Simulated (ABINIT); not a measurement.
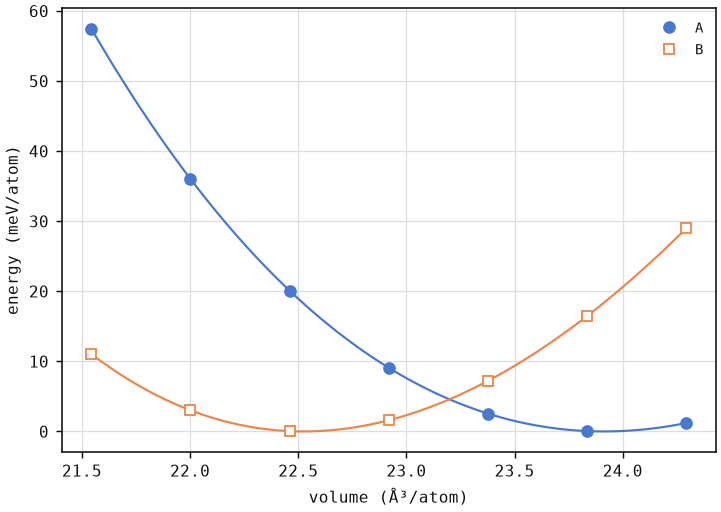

The figure compares two calculations of the energy against volume, each curve from its own zero. The first is for SnAs, space group Fm-3m (No. 225).

The cell holds 2 atoms.

Method: plane-wave DFT, no spin polarisation; energies at scaled volumes of the given cell, shape and fractions fixed, counted from the fit's minimum, third-order Birch-Murnaghan fit (ABINIT 10.8.3). Level: BP86 with D3.

```json
{"setting": "k mesh", "value": "8×8×8"}
{"setting": "occupations", "value": "Fermi–Dirac"}
{"setting": "smearing width", "value": "0.05 eV"}
{"setting": "potentials", "value": "JTH PAW PBE v2.0"}
{"setting": "wave cutoff", "value": "598.7 eV"}
{"setting": "program settings", "value": "ecut fine grid 1197.3 eV"}
```

In the second, the level changes from BP86 with D3 to BP86 with D3(BJ).

Q: Which of A and B is the second calculation, and what did the change do?

A: B. The equilibrium volume falls from 23.91 to 22.52 Å³/atom (−5.8 %) and the bulk modulus rises from 65.3 to 76.5 GPa (+17 %).

For both, limits of the calculation: pressures at fixed basis lie under the slope of the energies.

V0 and the bulk modulus come from third-order Birch–Murnaghan fits.

Wall time of the runs with 2 atoms in the input: BP86+D3(BJ) equation of state, 2.7 min; BP86+D3 equation of state, 2.9 min. They ran on one thread of Arm Neoverse V2. Launch command: `abinit run.abi > log 2>&1`. This isn't a like-for-like benchmark. The hosts were shared with other jobs, which can slow a run.
